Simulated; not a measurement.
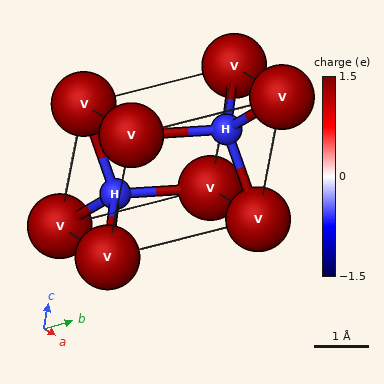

Shown here is a ball-and-stick view of the crystal, taken slightly off an axis. The simulation cell is outlined; an atom on or near a face, edge or corner is repeated at each equivalent position. The atoms of this VH2 cell are coloured by their Bader charge.

Setup: unnamed code, DFT, PAW plane waves, PBE; a kinetic-energy cutoff of 420 eV, a 13×13×13 mesh of k-points, Fermi-Dirac smearing of 0.1 eV, no spin polarisation. The pressure of the cell is -10 GPa.

**Describe the charge distribution among the elements.**

Most positive: V; most negative: H. Charges: about V +1.2 e; H -0.6 e.

Where the cell comes from: a structure as deposited in the Crystallography Open Database, scaled to 102.7 % of the listed volume. No relaxation was applied. The program was used for an electronic-structure calculation on it.

At this level of theory the cell isn't at rest (stretched, at -10 GPa), so its distances can differ from those at equilibrium, the more so the softer the solid.

Cost: the run behind this (3 atoms in its input) took 24 s of wall time on one thread (processor not recorded). The program was a development build.
